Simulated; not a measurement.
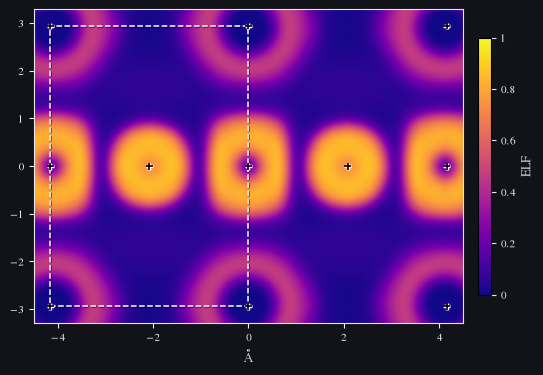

The electron localisation function on a plane through atoms (crosses mark nuclei in the plane).

All numbers below come from an electronic-structure code, Kohn-Sham DFT of a periodic cell, PBE0, built-in PAW.

Candidates:
A. PtS2, a = 3.54 Å, b = 3.54 Å, c = 5.04 Å, α = 90.00°, β = 90.00°, γ = 120.00°. Space group P-3m1; not relaxed (largest force 0.9 eV/Å); computed pressure about 7 GPa in this cell.
B. Ge, a = 4.89 Å, b = 5.19 Å, c = 2.82 Å, α = 90.00°, β = 90.00°, γ = 90.00°. Space group Imma; a cell that goes back to a database of computed crystals (as listed there, or changed since), not necessarily the ambient phase; computed pressure about 4 GPa in this cell.
C. HfPbO3, a = 4.16 Å, b = 4.16 Å, c = 4.16 Å, α = 90.00°, β = 90.00°, γ = 90.00°. Space group Pm-3m; a cell that goes back to a database of computed crystals (as listed there, or changed since), not necessarily the ambient phase; computed pressure about −3 GPa in this cell.

Which candidate gave the map?

Answer. Candidate C: HfPbO3 on the (11̄0) plane of the conventional cell, which holds Pb, Hf and O. Hf–O (2.08 Å): the ELF peaks at about 0.85 in the valence shell of O, 0.6 Å from its nucleus, and drops to about 0.15 between the two atoms; no shared electron pair shows on this line. Pb–O (2.94 Å): the ELF is about 0.10 at the midpoint; no localised pair shows between them.

Wall times: PBE0 single point (2 atoms), 17 s on 2 threads; PBE0 band structure (2 runs, 3 to 5 atoms), 54 s to 3.7 min each on 2 threads, plus one NVIDIA H100 GPU for one of the runs. They ran on 2 threads of various AMD EPYC and Arm Neoverse processors, plus one NVIDIA H100 GPU for one of the runs. This isn't a like-for-like benchmark. The hosts were shared, and the program was a development build.
